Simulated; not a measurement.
# A series of single points on Ge

System: Ge (Cmmm, 1 atom in the cell).
Method: DFT PBE, scalar-relativistic, plane waves, PAW, no spin polarisation.

The 8 runs differ only in the geometry, by a strain of the cell at fixed fractional positions. Against run 5, the strain is εxx = η and εyy = η. The structure derives from a Materials Project entry.

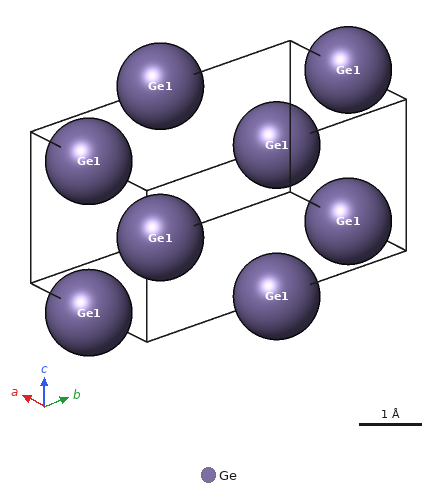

Figure 1. The structure of run 5 (spheres-only view of the cell 2 times as large as that of the calculation, set on its symmetry axes, seen at an oblique angle; atoms are numbered from 1 in the order of the input).

**Input of run 5**
```yaml
crystal:
  lattice:
    - [1.46700645, -2.7305418, 0.0]
    - [1.46700645, 2.7305418, 0.0]
    - [0.0, 0.0, 2.698231]
  atoms:
    - { symbol: Ge, position: [0.5, 0.5, 0.0] }
basis:
  ecutwfc: 420
kpoints:
  mp_grid: { grid: [20, 20, 18] }
hamiltonian:
  xc: pbe
scf:
  occupations: { method: gaussian, width: 0.15 }
output:
  forces: true
  stress: true
  eigenvalues: true
```

Command:
```bash
dft run input.yaml --threads 1 --pin off --max-ram 2560MiB --backend cpu --events-out ev --progress --plain --runs-dir out
```

Lattice vectors (Å) and fractional positions of run 5:
```
   1.467006   -2.730542    0.000000
   1.467006    2.730542    0.000000
   0.000000    0.000000    2.698231
Ge  0.500000  0.500000  0.000000
```

Run 7 differs from it as follows:
```diff
-    - [1.46700645, -2.7305418, 0.0]
-    - [1.46700645, 2.7305418, 0.0]
+    - [1.5193995375, -2.82806115, 0.0]
+    - [1.5193995375, 2.82806115, 0.0]
```

**Results, with one run withheld**

| run | strain parameter η (%) | free energy per atom, from the lowest run given (meV) | pressure (GPa) |
| --- | --- | --- | --- |
| 1 | −14.2857 | 291.74 | 23.58 |
| 2 | −9.5238 | 47.23 | 8.05 |
| 3 | −7.1429 | 0.00 | 3.08 |
| 4 | −2.3810 | 5.40 | −3.37 |
| 5 | 0.0000 | 44.07 | −5.34 |
| 6 | 2.3810 | 98.33 | −6.70 |
| 7 | 3.5714 | ? | ? |
| 8 | 4.7619 | 163.08 | −7.57 |

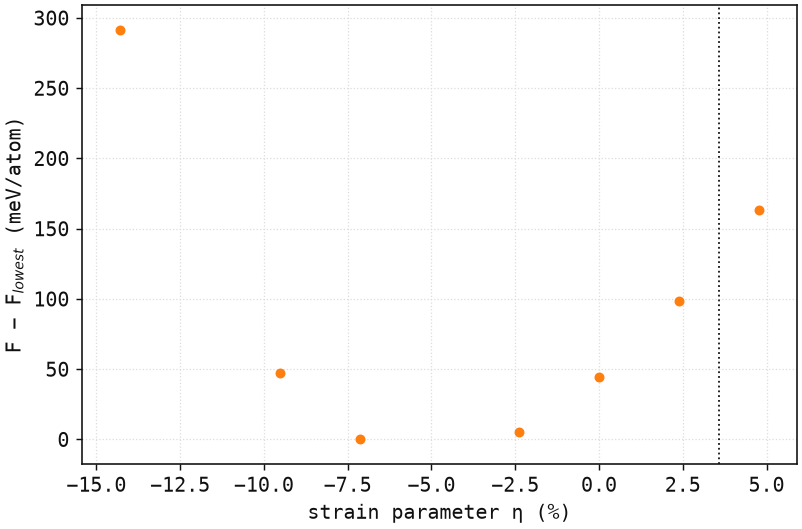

Figure 2. Free energy per atom of the runs given; the dotted line marks run 7.

Fit the runs given and predict run 7.

A cubic polynomial in the coordinate, fitted to the 7 runs given, misses them by at most 1.57 meV per atom. With x = η + 3.7415, it reads F = −9.0782 + 6.7705 x + 2.3645 x² − 0.092957 x³ (meV per atom). At run 7 it gives 130.53 meV per atom, and the run itself gives 129.71. The fit has its minimum at η = −5.0692 %.

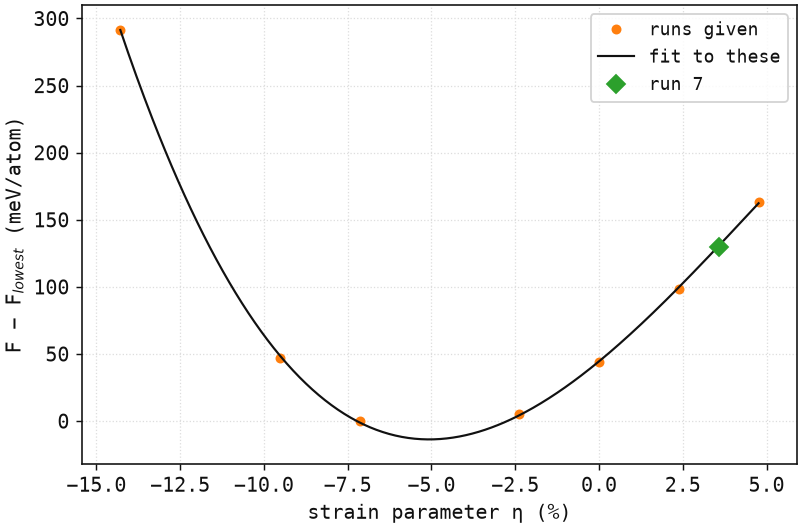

Figure 3. The fit and the withheld run.

**Output, shortened to warnings, some set-up lines, iterations and results (run 7)**
```
Basis set: ecut = 420 eV, 457 PW (Γ), exchange–correlation on 48×48×40 points (8 copies of the dense FFT grid, shifted against one another)
Symmetry: 8 space group operations
k-points: 1110 of 7200
Initial density: superposition of atomic densities (neutral atoms: chi_scale 0, normalization atom), corrected by the library's trained network
[...]
SCF iter   1: F=—  HF=-4294.596203 eV  |F-HF|=—  |Δ(HF+E_count)|=         —  Δρ=8.00e-4  dr2=1.59e-4  ethr=1.77e-3  ⟨swp⟩=5.0  Hψ=68821  notcnv=0
SCF iter   2: F=—  HF=-4294.596103 eV  |F-HF|=—  |Δ(HF+E_count)|=   9.94e-5  Δρ=5.48e-4  dr2=7.58e-5  ethr=1.14e-6  ⟨swp⟩=2.0  Hψ=27981  notcnv=0
SCF iter   3: F=—  HF=-4294.596096 eV  |F-HF|=—  |Δ(HF+E_count)|=   7.38e-6  Δρ=2.30e-4  dr2=1.18e-5  ethr=5.42e-7  ⟨swp⟩=2.2  Hψ=19207  notcnv=0
SCF iter   4: F=—  HF=-4294.596103 eV  |F-HF|=—  |Δ(HF+E_count)|=   7.31e-6  Δρ=1.07e-4  dr2=2.62e-6  ethr=8.40e-8  ⟨swp⟩=2.2  Hψ=14429  notcnv=0
SCF iter   5: F=—  HF=-4294.596104 eV  |F-HF|=—  |Δ(HF+E_count)|=   1.20e-6  Δρ=3.59e-5  dr2=2.28e-7  ethr=1.87e-8  ⟨swp⟩=2.0  Hψ=14287  notcnv=0
SCF iter   6: F=-4294.596104 eV  HF=-4294.596104 eV  |F-HF|=2.69e-8  |Δ(HF+E_count)|=   1.22e-7  Δρ=8.00e-6  dr2=9.01e-9  ethr=7.14e-10  ⟨swp⟩=5.1  Hψ=57921  notcnv=0
SCF 1 converged in 6 iterations: F = -4294.596104 eV  dr2 = 9.01e-9
SCF converged after 6 iterations
Free energy (F): -4294.596104 eV
Harris-Foulkes:  -4294.596104 eV  (|F-HF|=2.69e-8)
Internal energy: -4294.589874 eV  (E = F + TS)
E sigma→0 (E₀):  -4294.592989 eV
Entropy (-TS):   -0.006231 eV (-6.231 meV/atom)
Fermi energy:    8.111767 eV
--- Per-component energies (eV) ---
  E_band       = -151.810024
  E_kinetic    = 108.320507
  E_local      = -2324.916612  (includes V_loc(G=0)·N_el)
  E_nonlocal   = 415.092882
  E_hartree    = 1009.765911
  E_xc         = -74.430648
  E_vxc        = -62.963614  (∫ρ·V_xc dr)
  E_paw        = -2016.566161  (= ΣΔE_a)
  E_vpaw       = -306.869494  (= ΣTr[D̂ρ^β])
  E_aug_tail   = 0.000359  (compensation charges beyond the density's cutoff)
  E_ewald      = -1411.856111
  E_smearing   = -0.006231  (= −TS)
  E_closure    = 0.000000  (closes the sum)
  Σ components = -4294.596104   (vs F -4294.596104, Δ=0.00e0)
--- Forces (eV/Å), atoms counted from 1 ---
  atom   1  Ge     0.00000000     0.00000000     0.00000000
  max |Σ_I F_I| component: 6.31e-30 eV/Å
--- Stress (GPa, compression-positive) ---
       -9.488519       0.000000       0.000000
        0.000000     -10.029785       0.000000
        0.000000       0.000000      -2.036843
  P = ⅓ Tr σ = -7.1850 GPa (-71.850 kbar)
```

Timing: 8 timed runs behind this (PBE single point) needed 13 to 24 s of wall time each (median 19 s), on one thread of Intel Xeon at 2.7 GHz. The hosts were shared, so the times are rough. The program was a development build.
